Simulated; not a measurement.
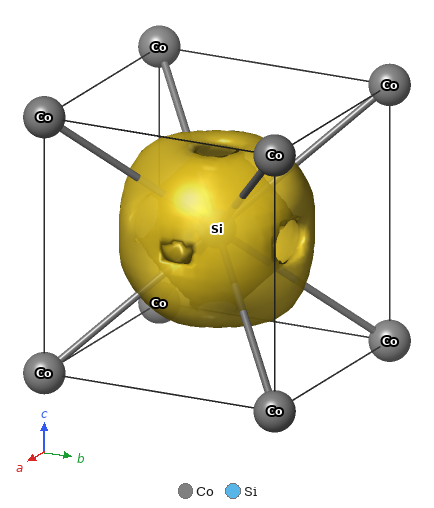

The picture shows: CoSi. Isosurface of the ELF at 0.55 (yellow), seen at an oblique angle. Core shells and regions of very low density are left out. Sticks mark near contacts.

Space group Pmmm; a structure from a database of computed crystals, not necessarily the ambient phase; changed on purpose from its base cell (strain -0.0400 x Voigt [1, -1, 0, 0, 0, 0], atoms carried along); spin-polarised.

Theory: DFT PBEsol, scalar-relativistic, plane waves, PAW.

Core electrons are frozen (PAW), and the valence fields are smoothed inside the atomic spheres.

Input file:

```
crystal:
  lattice:
    - [2.641979947, 0.0, 0.0]
    - [0.0, 2.8621449426, 0.0]
    - [0.0, 0.0, 2.7520624448]
  atoms:
    - { symbol: Co, position: [0.0, 0.0, 0.0], spin: 0.51 }
    - { symbol: Si, position: [0.5, 0.5, 0.5] }
basis:
  ecutwfc: 420
kpoints:
  mp_grid: { grid: [22, 22, 22] }
hamiltonian:
  xc: pbesol
scf:
  occupations: { method: gaussian, width: 0.15 }
output:
  forces: true
  stress: true
  eigenvalues: true
  populations: true
  write_density: true
  write_potential: true
  elf: true
  volumetric_format: npy
magnetization:
  spin_polarized: true
```

Run with:

```sh
dft run input.yaml --threads 1 --pin off --max-ram 2560MiB --backend cpu --events-out ev --progress --plain --runs-dir out
```

Below, planes, directions and counts refer to the conventional cell (a = 2.64 Å, b = 2.75 Å, c = 2.86 Å, α = 90.00°, β = 90.00°, γ = 90.00°).

Q: What do the ELF domains correspond to?

A: The ELF exceeds this value in one region wrapped around Si (its valence shell), counted in one cell of 2 atoms. Regions shared between cells count once.

Values along some short contacts:
Co–Si (2.38 Å): the ELF peaks at about 0.65 in the valence shell of Si, 0.9 Å from its nucleus, and is about 0.45 at the midpoint.

Q: Metal or insulator at this level of theory?

A: It is gapless in this calculation (a metal or semimetal).

Run time: the PBEsol single point behind this (2 atoms in its input) took 2 min on one thread of Arm Neoverse V2, with a peak memory of 1.1 GiB. The host was shared with other jobs. The program was a development build.
